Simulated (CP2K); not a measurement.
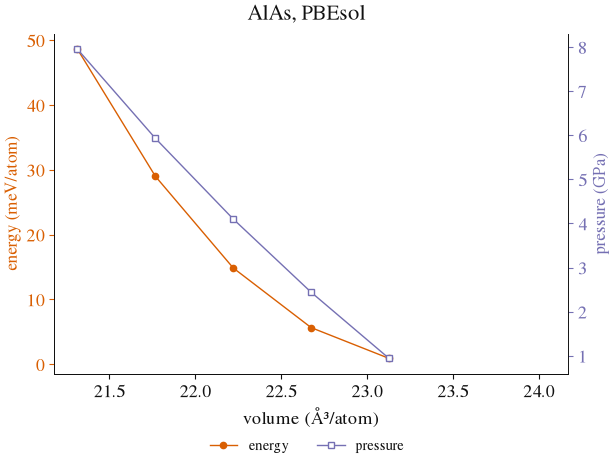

The picture above shows the energy and pressure against volume for AlAs, space group F-43m (No. 216).

Starting cell:
```
As Al
1.0
     4.00279    0.00000    0.00000
     2.00140    3.46652    0.00000
     2.00140    1.15551    3.26826
As Al
1 1
Cartesian
  6.0042 3.4665 2.4512
  0.0000 0.0000 0.0000
```

Computed with CP2K 2026.2: DFT in Gaussian orbitals with a plane-wave density, no spin polarisation; energies at scaled volumes of the given cell, shape and fractions fixed, counted from the fit's minimum, third-order Birch-Murnaghan fit. Level: PBEsol.

k mesh 8×8×8; occupations Fermi–Dirac; smearing width 0.05 eV; potentials GTH PBE with UZH TZVP basis; density cutoff 6123 eV; program settings ngrids 5, basis sets As TZVP-MOLOPT-PBE-GTH-q5, basis sets Al TZVP-MOLOPT-PBE-GTH-q3, cutoff ry 450 Ry, rel cutoff ry 60 Ry.

The points at volume 23.58 Å³/atom and 24.04 Å³/atom are left out of the plot. What values does the calculation give there?

```csv
volume (Å³/atom),energy (meV/atom),pressure (GPa)
23.58,0.19,-0.41
24.04,3.12,-1.64
```

Timing: the PBEsol equation of state behind this (2 atoms in its input) needed 89 s of wall time on 2 threads of Arm Neoverse V2. The host was shared, so the time is rough.
